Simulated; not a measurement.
Here is a crystal structure:

```
V O
1.0
     9.39000    0.00000    0.00000
     0.00000    2.93000    0.00000
     0.00000    0.00000    4.89000
V O
4 8
Cartesian
  1.3061 0.7325 0.3754
  8.0839 2.1975 4.5146
  3.3889 2.1975 2.8204
  6.0011 0.7325 2.0696
  7.2327 0.7325 0.7042
  2.1573 2.1975 4.1858
  6.8523 2.1975 3.1492
  2.5377 0.7325 1.7408
  9.0989 0.7325 3.9058
  0.2911 2.1975 0.9842
  4.9861 2.1975 1.4608
  4.4039 0.7325 3.4292
```

> Describe what this structure looks like.

It has the composition VO2. The atoms follow space group Pnma (No. 62); the Bravais lattice is primitive orthorhombic. One cell contains 4 V, 8 O, 12 atoms in all. Around each V lie six O in a distorted octahedral arrangement at 1.84 to 2.10 Å. About every O there are three V at 1.84 to 2.10 Å. Some metal-metal contacts may not be counted. The bonds build a three-dimensional framework.

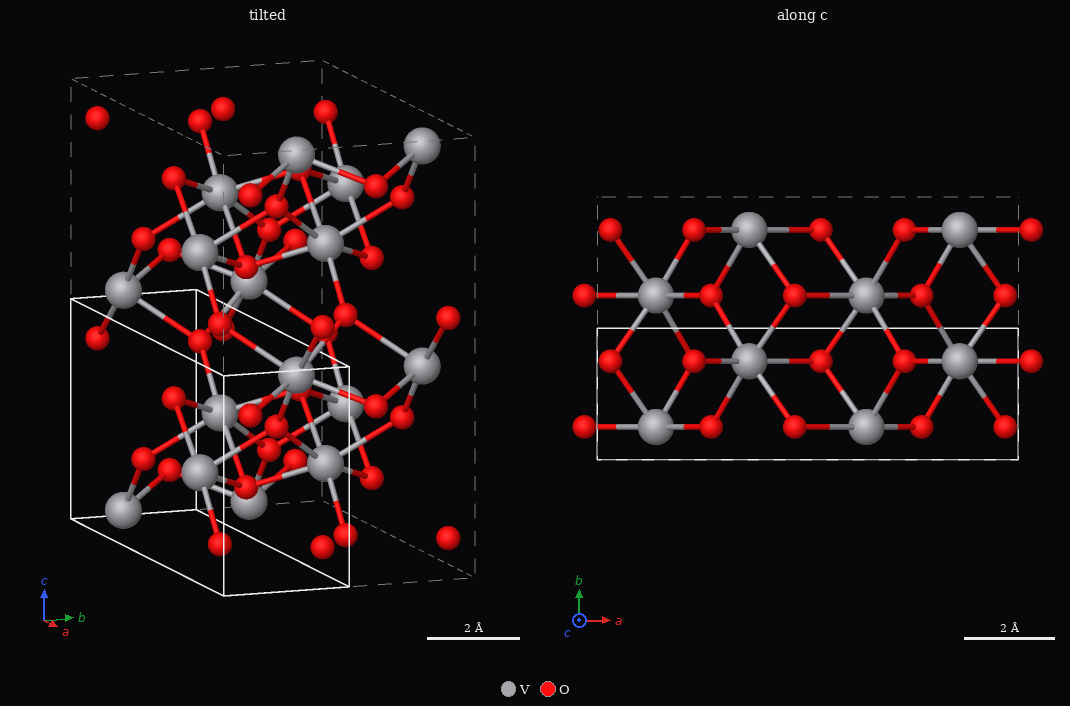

Structure drawing (ball-and-stick), viewed slightly off an axis and along the c axis. Solid lines give the conventional unit cell, repeated here 1×2×2 times. Colours: vanadium grey, oxygen red.

The structure was taken from a structure as deposited in the Crystallography Open Database. The atoms were relaxed in a fixed cell with the program, DFT, PBE, plane-wave PAW, scalar-relativistic.

Time and hardware: the run behind this (12 atoms in its input) took 3.7 min of wall time on 4 threads of Arm Neoverse V1, with a peak memory of 1.7 GiB. Launch command: `dft run input.yaml --threads 4 --pin off --max-ram 8192MiB --backend cpu --events-out ev --progress --plain --runs-dir out`. The host was shared, and the program was a development build.
